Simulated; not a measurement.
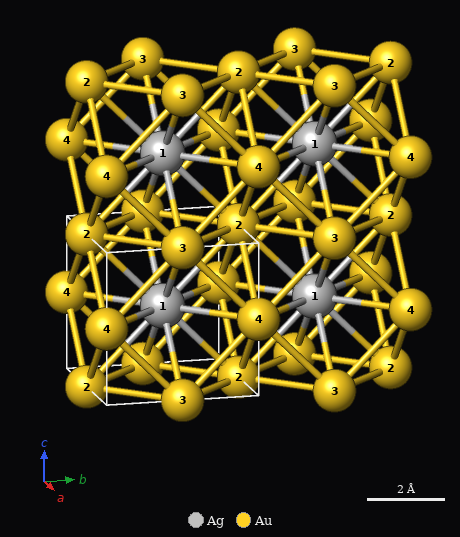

The starting point is a symmetric starting cell of AgAu3. The picture is a ball-and-stick view of the cell of the calculation, repeated 1 × 2 × 2 with one cell outlined, seen slightly off an axis.

Computed with an electronic-structure code, DFT PBE, scalar-relativistic, plane waves, PAW. (plane-wave cutoff 420 eV; k-point mesh 9 × 9 × 9; occupations gaussian; smearing width 0.1 eV; no spin polarisation)

Now this is done to it. The cell is strained by −12.7 % along [1 1 1] and +5.3 % across it (volume −3.1 %), the atoms keeping their fractional coordinates. No relaxation follows. The starting cell wasn't computed here and needn't be at equilibrium, so the pressure needn't be due to the change alone.

Q: What does the calculation give for the changed structure?

A: The pressure is 13.0 GPa (not all of it need come from the change, since the unchanged cell can be under pressure at this level too). The principal stresses (compression positive) are 21.9 GPa along [1 1 1] and 8.5 GPa across it. All forces vanish by symmetry. Some distances before and after: Ag–Au 2.914 → 2.731 to 3.070 Å, Au–Au 2.914 → 2.731 to 3.070 Å. The space group (tolerance 0.01 Å) goes from Pm-3m (No. 221) to R-3m (No. 166).

Drawn alike, the variant:

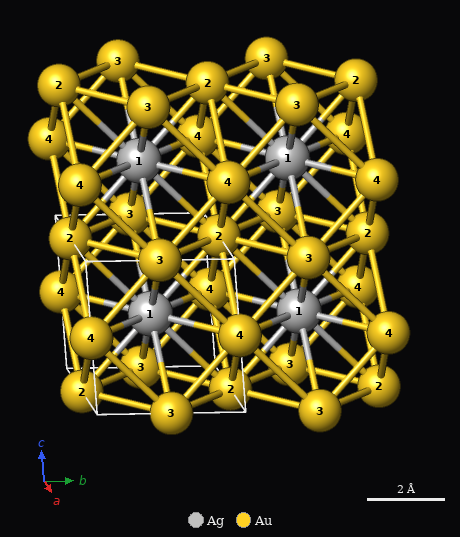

The PBE single point behind this (4 atoms in its input) took 25 s on one thread (processor not recorded). Command: `dft run input.yaml --threads 1 --pin off --max-ram 1331MiB --backend cpu --events-out ev --progress --plain --runs-dir out`. The program was a development build.
